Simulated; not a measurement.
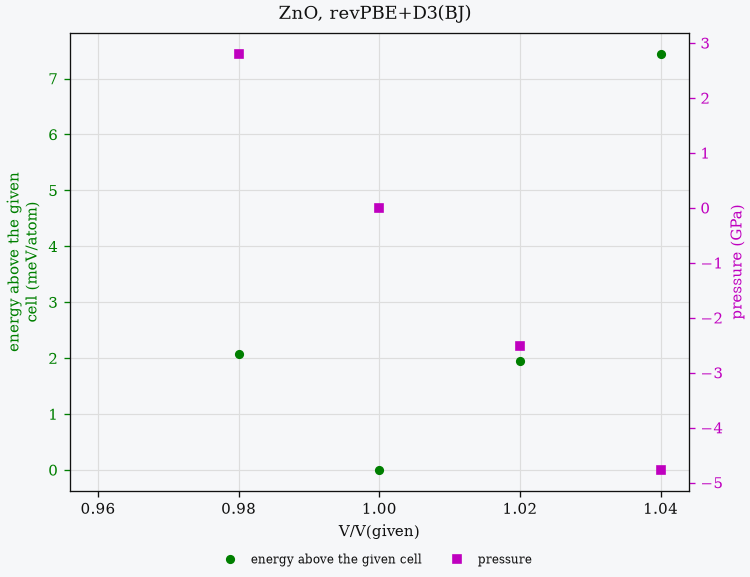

The figure shows the energy above the given cell and pressure against V/V(given) for ZnO, space group P6_3mc (No. 186).

Cell as given: a = 3.258 Å, b = 3.258 Å, c = 5.258 Å, α = 90.00°, β = 90.00°, γ = 120.00°; 4 atoms.

Calculation: plane-wave density functional theory, PAW datasets, Gaussian smearing 0.05 eV: equation of state, the given zero-pressure cell scaled in volume with shape and atoms relaxed (as far as symmetry leaves them free). Level: revPBE with D3(BJ), no spin polarisation. The state reached is without moments.

| setting | value |
| --- | --- |
| exact exchange fraction | 0 |
| fraction rule | fixed |
| exchange screening | 0 1/Å |
| wave cutoff | 420 eV |
| k mesh | 8×8×6 |

V(given) is 12.09 Å³/atom.

The point at V/V(given) 0.96 is left out of the plot. What does the calculation give there?

```
V/V(given)  energy above the given cell (meV/atom)  pressure (GPa)
      0.96                                    8.60            5.93
```

Time and hardware: 5 of the runs behind this (inputs of 4 atoms) took 2.5 to 2.8 s of wall time each (median 2.8 s), on 4 threads of Arm Neoverse V2. The hosts were shared with other jobs. The program was a development build.
